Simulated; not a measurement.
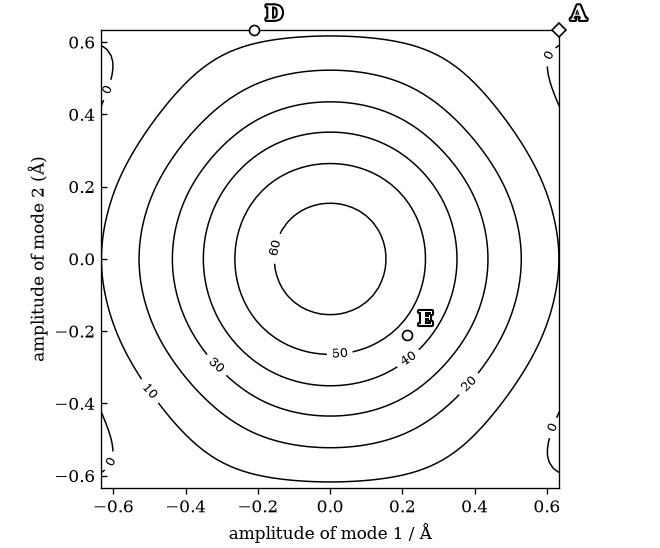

SnO₂ (P6_3/mmc, No. 194; 6 atoms in the cell). 
- The energy is mapped over two normal modes frozen in (zone-centre modes of the 6-atom cell of this scan).
- First axis: amplitude of mode 1 (21i cm⁻¹), largest displacement. Second axis: amplitude of mode 2 (21i cm⁻¹), largest displacement.
- Nothing is relaxed (the cell and all other modes fixed).
- Grid: 7 × 7 points; 16 points were computed and 33 follow by symmetry.
- Points are written as (first, second).
- Energies are in meV per cell, from the lowest grid point.
- Computed with DFT PBE+D3(BJ), scalar-relativistic, plane waves, PAW. Settings: cutoff 520 eV, k-mesh 12×12×4 in the order of the run's cell vectors, gaussian smearing 0.05 eV, no spin polarisation.

In the figure: contour lines labelled in meV, lettered points. Between grid points the surface is interpolated.

> Is D the lowest point of the computed grid?

No. D lies 7.0 meV above the lowest grid point, which is at (−0.634 Å, −0.423 Å).

> Rank the lettered points by energy, lowest first.

A (1.4 meV), D (7.0 meV), E (46.4 meV).

PAW datasets: the set soft_1.

Time and hardware: the run behind this (6 atoms in its input) took 18 min of wall time on 2 threads of Arm Neoverse N1. Launch command: `dft run input.yaml --threads 2 --pin off --max-ram 4096MiB --backend cpu --events-out ev --progress --plain --runs-dir out`. The host was shared, and the program was a development build.
